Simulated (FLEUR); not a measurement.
# Energy of SnSe₂ along an even scaling of the cell

System: SnSe₂ (P-3m1, 3 atoms in the cell).
Method: Kohn-Sham DFT of a periodic cell, PBEsol, all-electron, no spin polarisation (FLEUR MaX-R8.1 (later development tree)).

The 7 runs differ only in the geometry, by an even scaling of the cell at fixed fractional positions. The structure derives from an entry of the Crystallography Open Database.

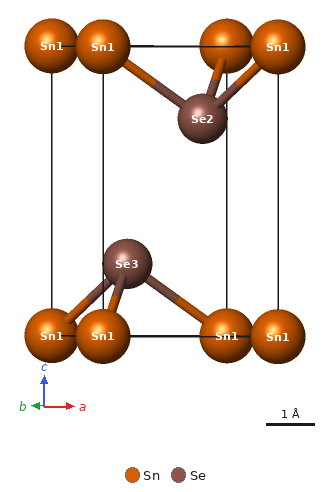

Figure 1. The structure of run 4 (ball-and-stick view of the cell of the calculation, seen at an oblique angle; atoms are numbered from 1 in the order of the input). An atom can appear more than once, as a periodic image.

### Input of run 4
```
<?xml version="1.0" encoding="UTF-8" standalone="no"?>
<fleurInput fleurInputVersion="0.39">
   <comment>
      SnSe2                                                                                               
   </comment>
   <calculationSetup>
      <cutoffs Kmax="4.43" Gmax="13.7" GmaxXC="13.7" numbands="0"/>
      <scfLoop itmax="60" minDistance="0.00001" maxIterBroyd="15" imix="Anderson" alpha="0.05" precondParam="0.0" spinf="2.0" sdNocoIR="T"/>
      <coreElectrons ctail="T" frcor="F" kcrel="0" coretail_lmax="0"/>
      <xcFunctional name="PBEs" relativisticCorrections="F"/>
      <magnetism jspins="1"/>
      <soc l_soc="F" theta="0.0" phi="0.0" spav="F"/>
      <expertModes spex="0" secvar="F"/>
      <geometryOptimization l_f="T" forcealpha="1.0" forcemix="BFGS" epsdisp="0.0005" epsforce="0.0002"/>
      <ldaU l_linMix="F" mixParam="0.05" spinf="1.0"/>
   </calculationSetup>
   <cell>
      <bzIntegration valenceElectrons="54.0" mode="hist" fermiSmearingEnergy="0.00183747">
         <kPointListSelection listName="default-1"/>
         <!-- k-points included here -->
         <xi:include xmlns:xi="http://www.w3.org/2001/XInclude" href="kpts.xml"> </xi:include>
      </bzIntegration>
      <!-- symmetry operations included here -->
      <xi:include xmlns:xi="http://www.w3.org/2001/XInclude" href="sym.xml"> </xi:include>
      <bulkLattice scale="1.0">
         <bravaisMatrix>
            <row-1>    7.2017462608505998     0.0000000000000000     0.0000000000000000</row-1>
            <row-2>   -3.6008731304252999     6.2368952134637015     0.0000000000000000</row-2>
            <row-3>    0.0000000000000000     0.0000000000000000    11.5953595005455998</row-3>
         </bravaisMatrix>
      </bulkLattice>
   </cell>
   <atomSpecies>
      <species name="Tin (Sn)" element="Sn" atomicNumber="50">
         <mtSphere radius="2.34" gridPoints="797" logIncrement="0.016"/>
         <atomicCutoffs lmax="10" lnonsphr="10"/>
         <electronConfig flipSpins="F">
            <coreConfig>(1s1/2) (2s1/2) (2p1/2) (2p3/2) (3s1/2) (3p1/2) (3p3/2) (3d3/2) (3d5/2)</coreConfig>
            <valenceConfig>(4s1/2) (4p1/2) (4p3/2) (5s1/2) (4d3/2) (4d5/2) (5p1/2) (5p3/2)</valenceConfig>
            <stateOccupation state="(5p1/2)" spinUp="0.333333" spinDown="0.333333"/>
            <stateOccupation state="(5p3/2)" spinUp="0.666667" spinDown="0.666667"/>
         </electronConfig>
         <energyParameters s="5" p="5" d="4" f="4"/>
         <lo type="SCLO" l="0" n="4" eDeriv="0"/>
         <lo type="SCLO" l="1" n="4" eDeriv="0"/>
         <lo type="SCLO" l="1" n="4" eDeriv="1"/>
         <lo type="SCLO" l="2" n="4" eDeriv="2"/>
         <lo type="SCLO" l="3" n="4" eDeriv="2"/>
      </species>
      <species name="Selenium (Se)" element="Se" atomicNumber="34">
         <mtSphere radius="2.21" gridPoints="753" logIncrement="0.017"/>
         <atomicCutoffs lmax="9" lnonsphr="9"/>
         <electronConfig flipSpins="F">
            <coreConfig>(1s1/2) (2s1/2) (2p1/2) (2p3/2) (3s1/2) (3p1/2) (3p3/2)</coreConfig>
            <valenceConfig>(3d3/2) (3d5/2) (4s1/2) (4p1/2) (4p3/2)</valenceConfig>
            <stateOccupation state="(4p1/2)" spinUp="0.666667" spinDown="0.666667"/>
            <stateOccupation state="(4p3/2)" spinUp="1.333333" spinDown="1.333333"/>
         </electronConfig>
         <energyParameters s="4" p="4" d="4" f="4"/>
         <lo type="SCLO" l="2" n="3" eDeriv="0"/>
         <lo type="SCLO" l="0" n="4" eDeriv="2"/>
         <lo type="SCLO" l="1" n="4" eDeriv="2"/>
         <lo type="SCLO" l="3" n="4" eDeriv="2"/>
      </species>
   </atomSpecies>
   <atomGroups>
      <atomGroup species="Tin (Sn)">
         <relPos label="                   1">.0000000000 .0000000000 .0000000000</relPos>
         <force calculate="T" relaxXYZ="TTT"/>
      </atomGroup>
      <atomGroup species="Selenium (Se)">
         <relPos label="                   2">-1.000/3.000 1.000/3.000 -.2490000000</relPos>
         <relPos label="                   3">1.000/3.000 -1.000/3.000 .2490000000</relPos>
         <force calculate="T" relaxXYZ="TTT"/>
      </atomGroup>
   </atomGroups>
   <output dos="F" band="F" slice="F">
      <checks vchk="F" cdinf="F"/>
      <bandDOS minEnergy="-.5*Htr" maxEnergy="0.5*Htr" sigma="0.015" storeEVData="T"/>
      <vacuumDOS vacdos="F" integ="F" star="F" nstars="0" locx1="0.0" locy1="0.0" locx2="0.0" locy2="0.0" nstm="0" tworkf="0.0"/>
      <unfoldingBand unfoldBand="F" supercellX="1" supercellY="1" supercellZ="1"/>
      <plotting iplot="0" polar="F">
         <plot TwoD="T" vec1="  1.0  0.0  0.0" vec2="  0.0  1.0  0.0" vec3="  0.0  0.0  1.0" zero="  0.0  0.0  0.0" file="plot"/>
      </plotting>
      <chargeDensitySlicing numkpt="0" minEigenval="0.0" maxEigenval="0.0" nnne="0" pallst="F"/>
      <specialOutput eonly="F"/>
      <moessbauerParams electricFieldGradient="T" isomerShift="T" coreHyperfine="T" valenceHyperfine="T"/>
      <magneticCircularDichroism mcd="F" energyLo="-10.0" energyUp="0.0"/>
   </output>
  <!-- We include the file relax.xml here to enable relaxations (see documentation) -->
  <xi:include xmlns:xi="http://www.w3.org/2001/XInclude" href="relax.xml"> <xi:fallback/> </xi:include>
</fleurInput>
```

Command:
```bash
inpgen -f crystal.txt -profile fastHighL; mpirun -n 4 fleur_MPI -pe_per_kpt 1
```

Run 3 has the same physical settings and fractional positions; its lattice vectors (Å) are:
```
   3.785422    0.000000    0.000000
  -1.892711    3.278272    0.000000
   0.000000    0.000000    6.094818
```

### Results, with one run withheld

```tsv
run	volume per atom (Å³)	free energy per atom, from the lowest run given (meV)	gap on the mesh (eV)
1	24.182	56.00	0.81
2	24.697	33.71	0.79
3	25.212	?	?
4	25.726	7.00	0.74
5	26.241	1.31	0.72
6	26.755	0.00	0.69
7	27.270	2.64	0.66
```

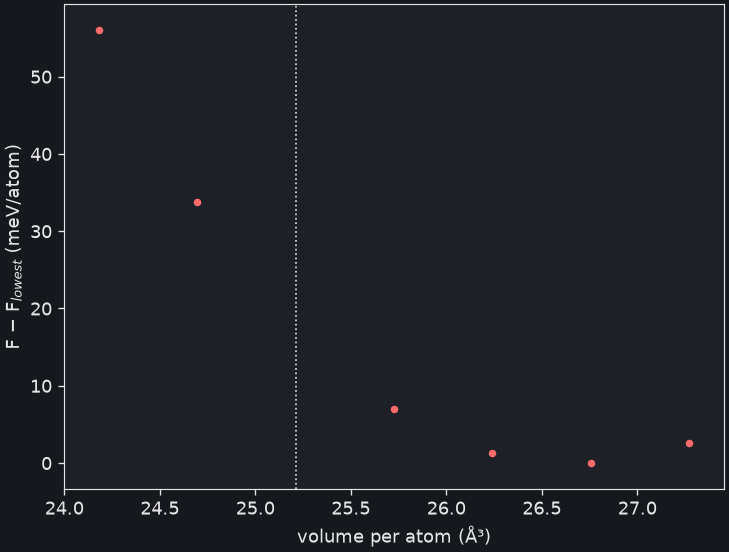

Figure 2. Free energy per atom of the runs given; the dotted line marks run 3.

Estimate the energy of run 3 from the others.

A cubic polynomial in V^(−2/3) (the Birch–Murnaghan form), fitted to the 6 runs given, misses them by at most 0.01 meV per atom. With x = V^(−2/3) − 0.11461 Å⁻², it reads F = 6.2837 + 4989.8 x + 9.8959e+05 x² + 3.3987e+06 x³ (meV per atom). At run 3 it gives 17.59 meV per atom, and the run itself gives 17.60. The fit has its minimum at 26.659 Å³ per atom, where V d²F/dV² gives 64.6 GPa. Cell shape and fractional positions are held, so this is the stiffness under even scaling; the relaxed bulk modulus wasn't computed and can be far lower in a crystal of layers, chains or molecules like this one. The gap on the mesh goes, without turning, from 0.81 eV in run 1 to 0.66 eV in run 7; run 3 has 0.77 eV. These are gaps of this functional on this mesh, which can miss the band edges; they aren't the measured gap.

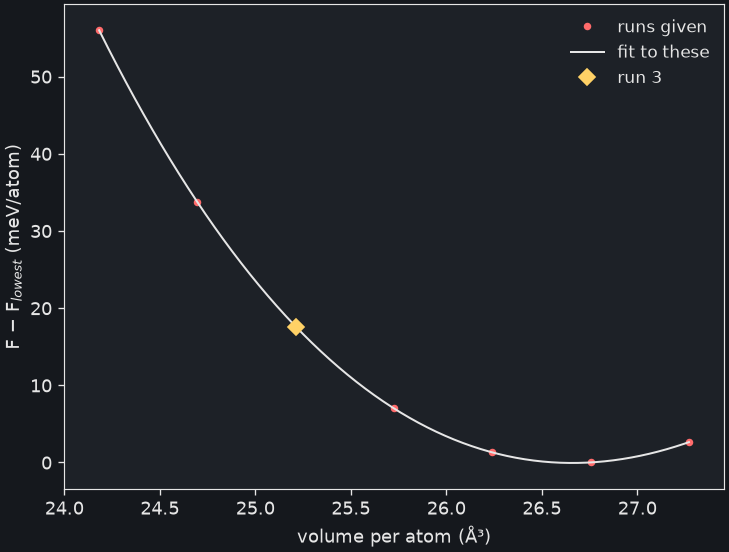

Figure 3. The fit and the withheld run.

### Output (run 3)
```
Welcome to FLEUR        (www.flapw.de)
      MaX-Release 8.1          (www.max-centre.eu)

 ========== k-point set info ==========
 Selected k-point list: default-1
 k-point list type: mesh
 8 x 8 x 5
 Number of k points: 40

 Using exactly            1  PE per kpt
 Using exactly            1  PE per kpt
 Using exactly            1  PE per kpt
 ------------Calculation Setup---------------------------
 Number of MPI-tasks      :            4
 Number of PE/node        :            4
 Number of OMP-threads    :            1
 Using exactly            1  PE per kpt
 k-points in parallel     :            4
 pe's per k-point         :            1
 No of k-point loops      :           10
 Eigenvalue solver        :       lapack
 Number of basis functions:          867
 Approximate size of matrices (H+S) per k-point:         0.011 GB
 --------------------------------------------------------

 Iteration:     1   Distance:       6.05874869 me/bohr^3

 Iteration:     2   Distance:       5.60850370 me/bohr^3

 Iteration:     3   Distance:       2.66295869 me/bohr^3

 Iteration:     4   Distance:       0.81555215 me/bohr^3

 Iteration:     5   Distance:       0.70528600 me/bohr^3

 Iteration:     6   Distance:       0.20630802 me/bohr^3

 Iteration:     7   Distance:       0.05706146 me/bohr^3

 Iteration:     8   Distance:       0.04640942 me/bohr^3

 Iteration:     9   Distance:       0.01387966 me/bohr^3

 Iteration:    10   Distance:       0.00340703 me/bohr^3

 Iteration:    11   Distance:       0.00171552 me/bohr^3

 Iteration:    12   Distance:       0.00017331 me/bohr^3

 Iteration:    13   Distance:       0.00011900 me/bohr^3

 Iteration:    14   Distance:       0.00002430 me/bohr^3

 Iteration:    15   Distance:       0.00000467 me/bohr^3

 ********************************************************************
 Run finished successfully
 Stop message:
   all done
 ********************************************************************
```

Wall-clock times with 3 atoms in the input: PBEsol equation of state (6 runs), 50 to 64 s each; PBEsol single point, 76 s. They ran on 4 MPI ranks of Arm Neoverse V2. Each time covers all that its run computed. The hosts were shared with other jobs.
